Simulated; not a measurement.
System: LaP (space group Fm-3m).

Calculation: plane-wave DFT, no spin polarisation; energies at scaled volumes of the given cell, shape and fractions fixed, counted from the fit's minimum, third-order Birch-Murnaghan fit. All runs: no spin polarisation.

k mesh 8×8×8; occupations Fermi–Dirac; smearing width 0.05 eV; potentials built-in PAW.

Settings that differ: PBEsol: density cutoff 1680 eV, wave cutoff 420 eV; LDA: density cutoff 1680 eV, wave cutoff 420 eV; r2SCAN: density cutoff 2000 eV, wave cutoff 500 eV.

Describe the result: the energy against volume, with one curve for each functional. The cases: PBEsol; LDA; r2SCAN.

The fitted equilibrium volumes, smallest first, are LDA 26.177, PBEsol 26.712, r2SCAN 27.984 Å³/atom. The fitted bulk moduli, smallest first, are r2SCAN 75.9, PBEsol 76.9, LDA 80.7 GPa.

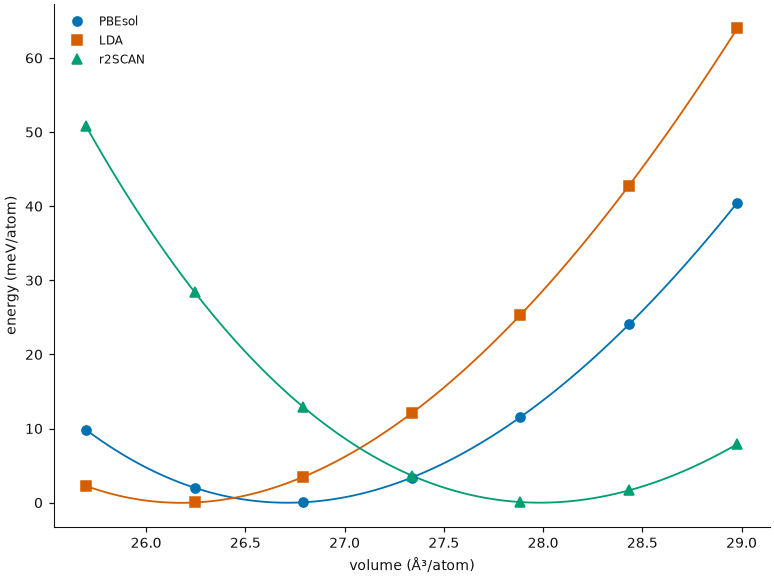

Note: state may lie high (r2SCAN).

Run times: 24 timed runs behind this (inputs of 2 atoms) took 0.84 to 33 s of wall time each (median 1.2 s), on 1 to 2 threads of Arm Neoverse V1 or Intel Xeon at 2.3 GHz. The hosts were shared with other jobs. The program was a development build.
